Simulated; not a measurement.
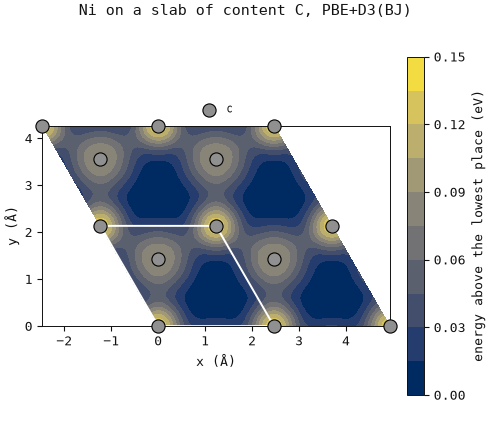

The plot gives the computed energy of the adatom over the surface cell, seen from above for Ni on a slab of content C. The map is interpolated from a 4×4 grid and repeated; circles mark the atoms within 1 Å of the top, the white lines the surface cell, whose origin is the highest atom.

Structure:
```yaml
crystal:
  lattice:
    - [4.93010, 0.00000, 0.00000]
    - [-2.46505, 4.26959, 0.00000]
    - [0.00000, 0.00000, 23.69871]
  atoms:
    - { symbol: C, position: [0.83333, 0.66667, 0.35867] }
    - { symbol: C, position: [0.83333, 0.16667, 0.35867] }
    - { symbol: C, position: [0.33333, 0.66667, 0.35867] }
    - { symbol: C, position: [0.33333, 0.16667, 0.35867] }
    - { symbol: C, position: [0.66667, 0.33333, 0.35874] }
    - { symbol: C, position: [0.66667, 0.83333, 0.35874] }
    - { symbol: C, position: [0.16667, 0.33333, 0.35874] }
    - { symbol: C, position: [0.16667, 0.83333, 0.35874] }
    - { symbol: C, position: [0.16667, 0.83333, 0.49997] }
    - { symbol: C, position: [0.16667, 0.33333, 0.49997] }
    - { symbol: C, position: [0.66667, 0.83333, 0.49997] }
    - { symbol: C, position: [0.66667, 0.33333, 0.49997] }
    - { symbol: C, position: [0.00000, 0.50000, 0.50003] }
    - { symbol: C, position: [0.00000, 0.00000, 0.50003] }
    - { symbol: C, position: [0.50000, 0.50000, 0.50003] }
    - { symbol: C, position: [0.50000, 0.00000, 0.50003] }
    - { symbol: C, position: [0.50000, 0.00000, 0.64126] }
    - { symbol: C, position: [0.50000, 0.50000, 0.64126] }
    - { symbol: C, position: [0.00000, 0.00000, 0.64126] }
    - { symbol: C, position: [0.00000, 0.50000, 0.64126] }
    - { symbol: C, position: [0.33333, 0.66667, 0.64133] }
    - { symbol: C, position: [0.33333, 0.16667, 0.64133] }
    - { symbol: C, position: [0.83333, 0.66667, 0.64133] }
    - { symbol: C, position: [0.83333, 0.16667, 0.64133] }
```

Method: energy and height of an adatom over a grid of places on the top face of the given rigid slab, only its height relaxed, places count in fractions of the surface's own cell from its highest atom, energies count from the lowest place, plane waves with PAW datasets, Γ-centred k mesh. Level: PBE with D3(BJ), collinear spin.

- wave cutoff: 420 eV
- k mesh: 6×6×1
- occupations: Gaussian
- smearing width: 0.05 eV
- boundary: dipole corrected
- surface cell: (2, 2)

> Where does the adatom sit lowest, and where highest?

The lowest grid place is (0.5, 0.25) in fractions of the surface cell, with the adatom 1.67 Å high, and (0.75, 0.25) is as low within 0.02 eV, and (0.75, 0.5) is as low within 0.02 eV; the highest is (0, 0), 0.14 eV above it, at a height of 1.87 Å.

> What adsorption energy does the calculation give at the best place?

The adsorption energy at the lowest place is −1.41 eV, counted from the clean slab and the free adsorbate.

Caveats: a crossing between the sampled k points may be missed; starting moments lost; xc potential rough in thin density.

Run times: 6 timed runs behind this (PBE+D3(BJ) relaxation; inputs of 24 to 25 atoms) took 42 s to 7.2 min of wall time each (median 4.8 min), on 4 threads of AMD EPYC (Zen 3) or Arm Neoverse V2. Launch command: `dft run input.yaml --threads 4 --pin off --max-ram 10240MiB --backend cpu --events-out ev --progress --plain --runs-dir out`. The hosts were shared with other jobs. The program was a development build.
